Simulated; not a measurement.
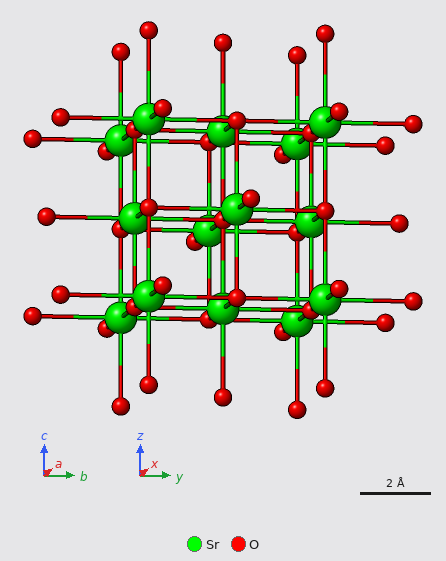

A scan of solid SrO (Fm-3m): the cell is strained equally along x and y and separately along z, with the atoms kept at their fractional coordinates. x, y and z are the Cartesian axes of the input. The picture shows the reference cell. The picture is a ball-and-stick view of the conventional cell (4 times the calculation's cell), seen along the a axis, with a slight tilt. Lengths and directions refer to the drawn axes.

Computed with an electronic-structure code, DFT LDA, scalar-relativistic, plane waves, PAW. (plane-wave cutoff 420 eV; k-point mesh 8 × 8 × 8; occupations gaussian; smearing width 0.05 eV; no spin polarisation). Energies (free energies at the smearing named) are counted from the cell as listed in its source, which wasn't relaxed.

The input:
```yaml
crystal:
  lattice:
    - [0.0, 2.5698, 2.5698]
    - [2.5698, 0.0, 2.5698]
    - [2.5698, 2.5698, 0.0]
  atoms:
    - { symbol: Sr, position: [0.0, 0.0, 0.0] }
    - { symbol: O, position: [0.5, 0.5, 0.5] }
basis:
  ecutwfc: 420
kpoints:
  mp_grid: { grid: [8, 8, 8] }
hamiltonian:
  xc: lda
scf:
  occupations: { method: gaussian, width: 0.05 }
output:
  forces: true
  stress: true
  eigenvalues: true
```

Q: What energies does the calculation give on a grid with rows −0.050, −0.025, 0.000, 0.025, 0.050 and columns −0.050, −0.025, 0.000, 0.025, 0.050 (strain along x and y; strain along z)?

A: Rows: strain along x and y; columns: strain along z; values in meV/atom.

```
        −0.050  −0.025  0.000  0.025  0.050
−0.050    59.6    34.6   25.9   29.2   41.1
−0.025    13.1    −4.5   −6.4    3.3   21.0
 0.000     5.5    −4.9    0.0   16.0   39.6
 0.025    26.9    23.4   35.0   57.1   86.5
 0.050    69.3    72.6   90.6  118.8  154.0
```

In pairs of (strain along x and y; strain along z): the lowest computed point lies at (−0.025, 0.000) (−6.4 meV/atom), the highest at (0.050, 0.050) (154.0 meV/atom). The valley is tilted: raising the in-plane strain is made harder by raising the strain along z. Over the ranges scanned the energy rises more along the first axis, the in-plane strain. The pressure runs from −12.9 GPa at (0.050, 0.050) to 14.6 GPa at (−0.050, −0.050).

As a map, interpolated between the computed points (dots):

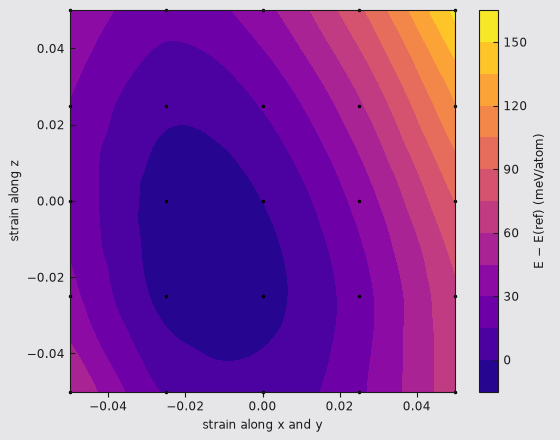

Time and hardware: 25 of the runs behind this (LDA single point; inputs of 2 atoms) took 0.71 to 1.5 s of wall time each (median 1.2 s), on one thread (processor not recorded). The program was a development build.
